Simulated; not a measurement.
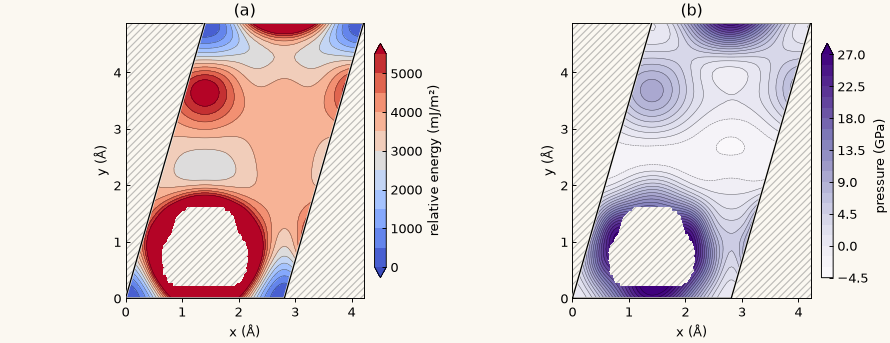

NiO2 (R-3m, No. 166; 12 atoms in the cell). 
- Gamma surface: rigid slide across a plane, one fault a cell; the plane is (1 0 1) of the conventional cell, and the faces at the cut hold O and Ni.
- Places are given modulo a cell vector. The map is drawn in real space over the plane of the slide.
- Nothing is relaxed (rigid halves, spacing across the cut fixed).
- The grid has 8 × 8 points; 32 points were computed and 25 follow by symmetry. At 7 points there is no value (left out of the scan, as a rule where atoms come close).
- All energies are given in mJ/m² relative to the lowest grid point.
- The band gap closes in part of the range.
- These are results of DFT PBE+D3(BJ), scalar-relativistic, plane waves, PAW, not measurements. Settings: cutoff 520 eV, k-mesh 10×6×3 in the order of the run's cell vectors, fermi-dirac smearing 0.05 eV, no spin polarisation.

Panel (a) is the energy; panel (b) is the computed pressure, in GPa.

Drawn: filled contours, the outline of one cell of the plane, one colour for all values above the top of the scale, hatched blanks where no value was computed. Between grid points the surface is interpolated.

Q: How does the pressure vary over the map, and what is it at the lowest grid point?

A: Leaving out the highest fifth of the energies, it runs from −2.8 GPa at (6/8, 4/8) of the cell vectors to 11.3 GPa at (2/8, 0/8) of the cell vectors. At the lowest grid point, (0/8, 0/8) of the cell vectors, it is 0.0 GPa.

The run behind this (12 atoms in its input) needed 22 min (wall time) on 2 threads of Intel Xeon 6975P-C (Granite Rapids). The command was `dft run input.yaml --threads 2 --pin off --max-ram 4096MiB --backend cpu --events-out ev --progress --plain --runs-dir out`. The host was shared, and the program was a development build.
